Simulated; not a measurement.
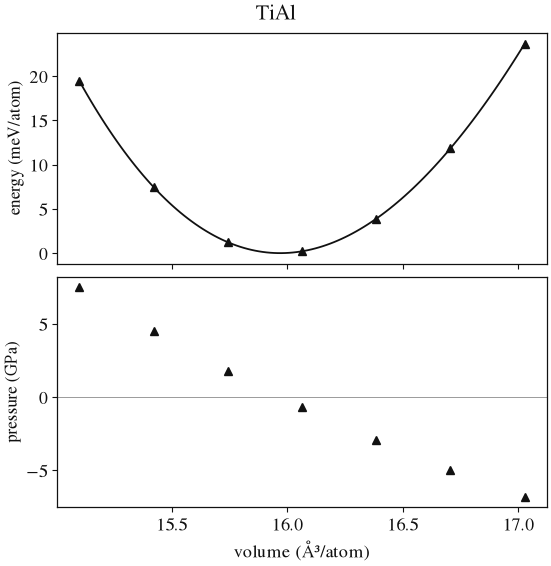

The picture above shows the energy and pressure against volume for TiAl, space group Pm-3m (No. 221).

Cell as given: a = 3.179 Å, b = 3.179 Å, c = 3.179 Å, α = 90.00°, β = 90.00°, γ = 90.00°; 2 atoms.

Computed with an electronic-structure code: plane-wave DFT, no spin polarisation; energies at scaled volumes of the given cell, shape and fractions fixed, counted from the fit's minimum, third-order Birch-Murnaghan fit. Level: r2SCAN.

```csv
setting,value
k mesh,8×8×8
occupations,Fermi–Dirac
smearing width,0.05 eV
potentials,built-in PAW
wave cutoff,500 eV
density cutoff,2000 eV
```

**Give the fitted equation-of-state parameters.**

A third-order Birch–Murnaghan fit gives V0 = 15.97 Å³/atom, B0 = 120 GPa and B′ = 3.9.

**How does the pressure vary with volume?**

It falls from 7.50 GPa at volume 15.10 Å³/atom to −6.80 GPa at 17.03 Å³/atom, and changes sign near 15.97 Å³/atom.

The computed values:

```
volume (Å³/atom)  energy (meV/atom)  pressure (GPa)
           15.10              19.46            7.50
           15.42               7.47            4.50
           15.74               1.24            1.77
           16.06               0.20           -0.70
           16.39               3.89           -2.94
           16.71              11.85           -4.96
           17.03              23.66           -6.80
```

The r2SCAN equation of state behind this (2 atoms in its input) took 16 s of wall time on 2 threads of Arm Neoverse N1. The host was shared with other jobs. The program was a development build.
